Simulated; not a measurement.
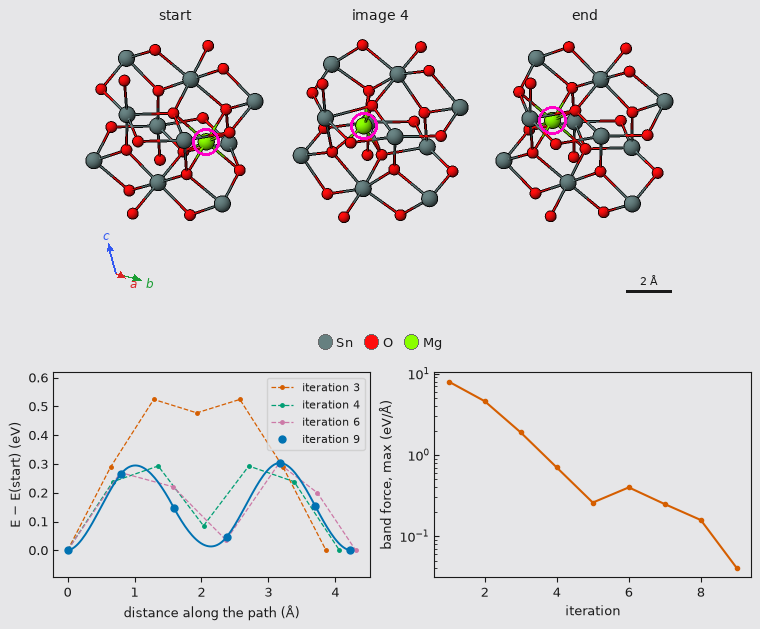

A search for the minimum-energy path of a defect cell of composition MgSn₄O₈ (cell charge +2) (13 atoms in the cell) by the nudged elastic band. Images are numbered from 0 (start) to 6 (end). The plot follows the band through its iterations. Style: ball-and-stick. Shown: the atoms within 4.6 Å of the middle of the path, from a free direction. The moving atom is ringed, with any periodic copies. Bonds to atoms that aren't drawn are left out.

Computed with DFT PBE, scalar-relativistic, plane waves, PAW.

Input file:
```yaml
crystal:
  lattice:
    - [-4.8265176449, 0.0, 3.2381666583]
    - [4.8265176449, 0.0, 3.2381666583]
    - [0.0, 4.828367602, -3.2381666583]
  atoms:
    - { symbol: Sn, position: [0.2270043836, 0.7988116619, 0.5250351929] }
    - { symbol: Sn, position: [0.7738089519, 0.201967125, 0.4749310306] }
    - { symbol: Sn, position: [-0.0013024739, -0.000481624, -0.0017952645] }
    - { symbol: Sn, position: [0.5013024739, 0.500481624, 0.0017952645] }
    - { symbol: O, position: [0.0578818331, 0.3370724731, 0.3329181125] }
    - { symbol: O, position: [0.498200179, 0.7759857707, 0.3357041417] }
    - { symbol: O, position: [0.9337666973, 0.7685382574, 0.20039787] }
    - { symbol: O, position: [0.4512680428, 0.2149101775, 0.1676340793] }
    - { symbol: O, position: [0.5473113654, 0.7836666007, 0.8324396049] }
    - { symbol: O, position: [0.0681391323, 0.2334063505, 0.7996378511] }
    - { symbol: O, position: [0.9403663225, 0.6625098995, 0.6643956138] }
    - { symbol: O, position: [0.5041470545, 0.2248982539, 0.6670946741] }
    - { symbol: Mg, position: [0.497722576, 0.4976883267, 0.5000492689] }
total_charge: 2
basis:
  ecutwfc: 420
  xc_grid: 2
kpoints:
  mp_grid: { grid: [3, 3, 3], shift: [0.0, 0.0, 0.0] }
hamiltonian:
  xc: pbe
scf:
  occupations: { method: gaussian, width: 0.02 }
output:
  forces: true
neb:
  images: 5
  f_tol: 0.05
  max_iterations: 70
  order_check: false
  final_atoms:
    - { symbol: Sn, position: [0.2729956164, 0.7011883381, 0.4749648071] }
    - { symbol: Sn, position: [0.7261910481, 0.298032875, 0.5250689694] }
    - { symbol: Sn, position: [-0.0013024739, -0.000481624, -0.0017952645] }
    - { symbol: Sn, position: [0.5013024739, 0.500481624, 0.0017952645] }
    - { symbol: O, position: [-0.0041470545, 0.2751017461, 0.3329053259] }
    - { symbol: O, position: [0.5596336775, 0.8374901005, 0.3356043862] }
    - { symbol: O, position: [0.9526886346, 0.7163333993, 0.1675603951] }
    - { symbol: O, position: [0.4318608677, 0.2665936495, 0.2003621489] }
    - { symbol: O, position: [0.5662333027, 0.7314617426, 0.79960213] }
    - { symbol: O, position: [0.0487319572, 0.2850898225, 0.8323659207] }
    - { symbol: O, position: [1.001799821, 0.7240142293, 0.6642958583] }
    - { symbol: O, position: [0.4421181669, 0.1629275269, 0.6670818875] }
    - { symbol: Mg, position: [0.002277424, 0.0023116733, 0.4999507311] }
```

Command:
```bash
dft run input.yaml --threads 4 --pin off --max-ram 8192MiB --backend cpu --events-out ev --progress --plain --runs-dir out
```

How did the profile develop, and is the result final?

Answer. The run is converged, with reservations. The band converged in 9 iterations. The largest component of the band force went from 8 to 0.04 eV/Å. The climbing image converged on the top of the path. Its curvatures weren't checked. The first iteration put the highest image at 5.14 eV. The two ends have the same energy, and the highest point, image 4, lies 0.30 eV above the start. The profile has 2 maxima (images 1, 4) with a dip at image 3 (+0.05 eV), so the process runs in steps.

Limits of the set-up: the periodic images lie only 5.8 Å apart, so the values are limited by the cell's size; the cell is charged, on a uniform background, and energies carry no finite-size correction.

Cost: a run of the PBE path search behind this (13 atoms in its input) took 5.5 min of wall time on 4 threads of Arm Neoverse V1, with a peak memory of 1.1 GiB. The host was shared, and the program was a development build.
